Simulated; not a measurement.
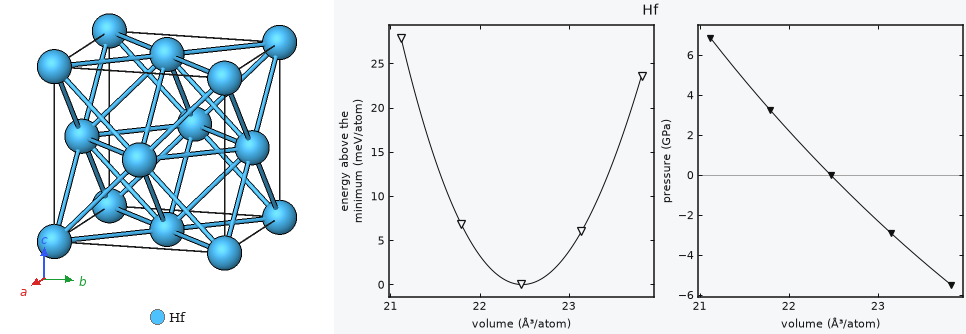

Figure. Energy above the minimum and pressure against volume for Hf, space group Fm-3m (No. 225). The conventional cell is drawn beside the plot.

A third-order Birch–Murnaghan fit gives V0 = 22.48 Å³/atom, B0 = 102 GPa. The energy above the minimum is 27.9 meV/atom at volume 21.120 Å³/atom and 23.6 meV/atom at 23.817 Å³/atom; the lowest computed point is at volume 22.468 Å³/atom (0.0 meV/atom), and no other minimum shows among the points. The pressure falls from 6.86 GPa at volume 21.120 Å³/atom to −5.49 GPa at 23.817 Å³/atom, and changes sign near 22.47 Å³/atom. The solid is metallic at every point.

How it was computed, with an electronic-structure code: third-order Birch-Murnaghan fit to density functional energies at scaled volumes of the given relaxed cell, shape and atoms relaxed at each volume (as far as symmetry leaves them free); energies count from the fitted minimum; plane waves with PAW datasets, Γ-centred k mesh. Level: r2SCAN, no spin polarisation.

wave cutoff 500 eV; k mesh 16×16×16; occupations Gaussian; smearing width 0.1 eV.

Cell as given: a = 3.167 Å, b = 3.167 Å, c = 3.167 Å, α = 60.00°, β = 60.00°, γ = 60.00°; 1 atom.

Wall-clock times, where recorded: r2SCAN single point (4 runs), 4.2 to 5 s each; r2SCAN cell relaxation, 20 s. They ran on one thread of Intel Xeon Platinum 8488C (Sapphire Rapids). Each time covers all that its run computed. The hosts were shared with other jobs. The program was a development build.
